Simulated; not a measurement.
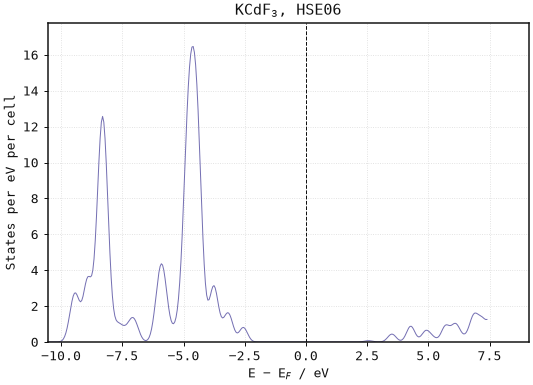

Density of states. Energies are counted from the Fermi level, put mid-gap where there is a gap. The curve is built from the levels of the k mesh with Gaussians 0.4 eV wide, which also blur the band edges.

Calculation on KCdF$_{3}$, space group Pm-3m (No. 221), 5 atoms in the cell.

Method: DFT, HSE06, plane waves, PAW, no spin polarisation, 4×4×4 k mesh.

Is there a gap at the Fermi level, and how wide?

There is a gap; over the k points computed it is 5.11 eV (indirect; the smallest direct gap is 7.07 eV).

How wide is the upper valence band?

The upper group of valence states starts about 7.0 eV under the valence-band top (which lies at −2.6 eV on this axis), with a gap beneath it; it holds about 28 electrons a cell.

Where is the tallest peak of the filled states in the window?

Within the window shown, the tallest peak of the filled states lies 2.0 eV under the valence-band top, at about 16 states per eV and cell.

Run time: the HSE06 single point behind this (5 atoms in its input) took 29 s of wall time on 4 threads of Intel Xeon at 2.5 GHz (Skylake/Cascade Lake). The host was shared, and the program was a development build.
